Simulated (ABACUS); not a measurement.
# Energy of CoS along an even scaling of the cell

System: CoS (P4/nmm, 4 atoms in the cell).
Method: Kohn-Sham DFT of a periodic cell, PBE, PseudoDojo NC SR 0.4.1 PBE standard, spin-polarised (ABACUS 3.10.1).

The 7 runs differ only in the geometry, by an even scaling of the cell at fixed fractional positions. The structure derives from a Materials Project entry.

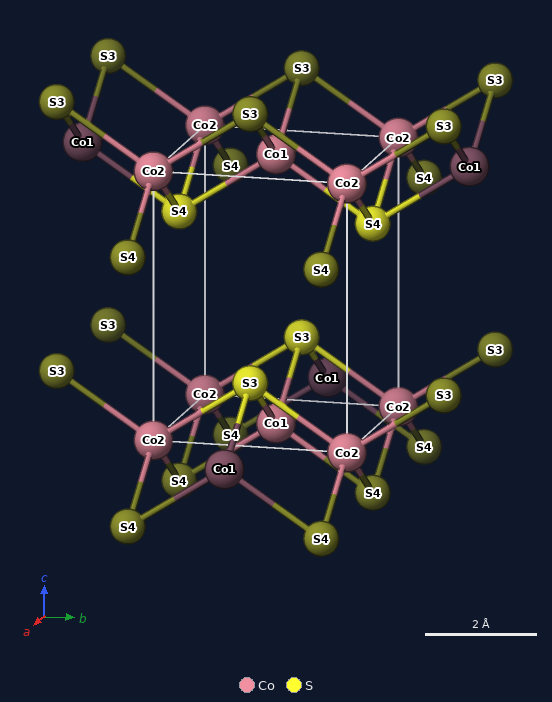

Figure 1. The structure of run 4 (ball-and-stick view of the cell of the calculation, seen slightly off an axis; neighbours outside the cell are drawn fainter; atoms are numbered from 1 in the order of the input).

**Input file of run 4**
```
INPUT_PARAMETERS
suffix              CoS
calculation         scf
basis_type          pw
pseudo_dir          ./
symmetry            1
dft_functional      pbe
ecutwfc             97
pseudo_rcut         10
nspin               2
nbands              30
ks_solver           dav
smearing_method     fd
smearing_sigma      0.00367493
scf_thr             1e-08
scf_nmax            100
mixing_type         broyden
mixing_beta         0.4
cal_force           1
cal_stress          1
kpar                4
```

**File STRU of run 4**
```
ATOMIC_SPECIES
Co 58.9332 Co.upf
S 32.0600 S.upf

LATTICE_CONSTANT
1.8897261246

LATTICE_VECTORS
3.6233752500 0.0000000000 0.0000000000
0.0000000000 3.6233752500 0.0000000000
0.0000000000 0.0000000000 5.0128859400

ATOMIC_POSITIONS
Direct

Co
0.0
2
0.5000000000 0.5000000000 0.0000000000 1 1 1 mag 2
0.0000000000 0.0000000000 0.0000000000 1 1 1 mag 2

S
0.0
2
0.0000000000 0.5000000000 0.2349051000 1 1 1 mag 0
0.5000000000 0.0000000000 0.7650949000 1 1 1 mag 0
```

**File KPT of run 4**
```
K_POINTS
0
Gamma
7 7 6 0 0 0
```

Command:
```bash
OMP_NUM_THREADS=1 mpirun -np 4 abacus > log
```

Lattice vectors (Å) and fractional positions of run 4:
```
   3.623375    0.000000    0.000000
   0.000000    3.623375    0.000000
   0.000000    0.000000    5.012886
Co  0.500000  0.500000  0.000000
Co  0.000000  0.000000  0.000000
S   0.000000  0.500000  0.234905
S   0.500000  0.000000  0.765095
```

Run 3 differs from it as follows:
```diff
-3.6233752500 0.0000000000 0.0000000000
-0.0000000000 3.6233752500 0.0000000000
-0.0000000000 0.0000000000 5.0128859400
+3.5990565626 0.0000000000 0.0000000000
+0.0000000000 3.5990565626 0.0000000000
+0.0000000000 0.0000000000 4.9792413965
```

**Results, with one run withheld**

| run | volume per atom (Å³) | free energy per atom, from the lowest run given (meV) | pressure (GPa) |
| --- | --- | --- | --- |
| 1 | 15.466 | 49.53 | 12.22 |
| 2 | 15.795 | 27.94 | 8.83 |
| 3 | 16.124 | ? | ? |
| 4 | 16.453 | 3.83 | 3.08 |
| 5 | 16.782 | 0.00 | 0.65 |
| 6 | 17.111 | 0.88 | −1.52 |
| 7 | 17.441 | 5.99 | −3.46 |

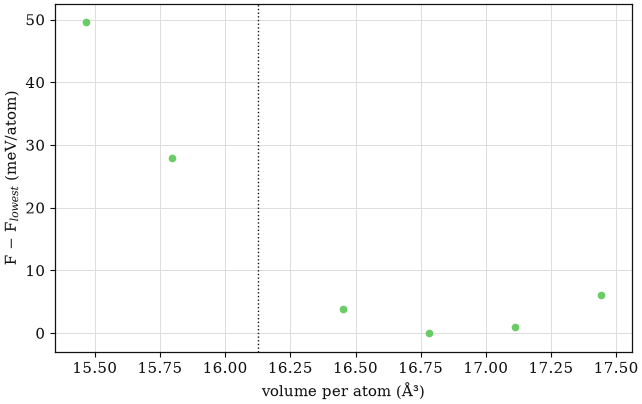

Figure 2. Free energy per atom of the runs given; the dotted line marks run 3.

Fit the runs given and predict run 3.

A cubic polynomial in V^(−2/3) (the Birch–Murnaghan form), fitted to the 6 runs given, misses them by under 0.01 meV per atom. With x = V^(−2/3) − 0.15440 Å⁻², it reads F = 3.28 + 2870.8 x + 5.9394e+05 x² + 1.3729e+06 x³ (meV per atom). At run 3 it gives 12.94 meV per atom, and the run itself gives 12.94. The slope of the fit gives a pressure −dF/dV of 5.82 GPa there, and the run prints 5.79 GPa. The fit has its minimum at 16.881 Å³ per atom, where V d²F/dV² gives 114 GPa. Cell shape and fractional positions are held, so this is the stiffness under even scaling; the relaxed bulk modulus wasn't computed and can be far lower in a crystal of layers, chains or molecules like this one.

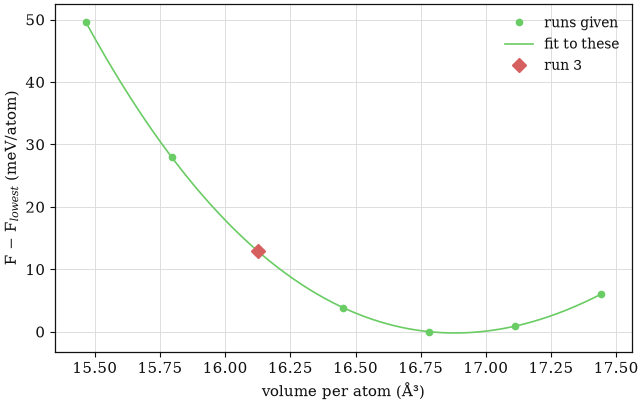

Figure 3. The fit and the withheld run.

**Some lines of the output (run 3)**
```
[...]
 E_Fermi        0.7641443361         10.3967170652
 E_Fermi        0.7694116000         10.4683818673
 E_Fermi        0.7711854373         10.4925161614
 E_Fermi        0.7720911285         10.5048387223
 E_Fermi        0.7722220504         10.5066200065
 E_Fermi        0.7721515065         10.5056602078
 E_Fermi        0.7721959458         10.5062648359
 E_Fermi        0.7722095088         10.5064493699
 E_KS(sigma->0) -656.4108079803      -8930.9272173161
 E_Fermi        0.7722177748         10.5065618341
 final etot is -8930.9382572 eV
 EFERMI = 10.506561834 eV
 TOTAL-PRESSURE: 57.940085 KBAR
 !FINAL_ETOT_IS -8930.9382572117465315 eV
```

Time and hardware: 7 timed runs behind this (PBE equation of state; inputs of 4 atoms) took 2 to 2.3 min of wall time each (median 2.1 min), on 4 MPI ranks of Intel Xeon Platinum 8259CL (Skylake/Cascade Lake). The hosts were shared with other jobs, which can slow a run.
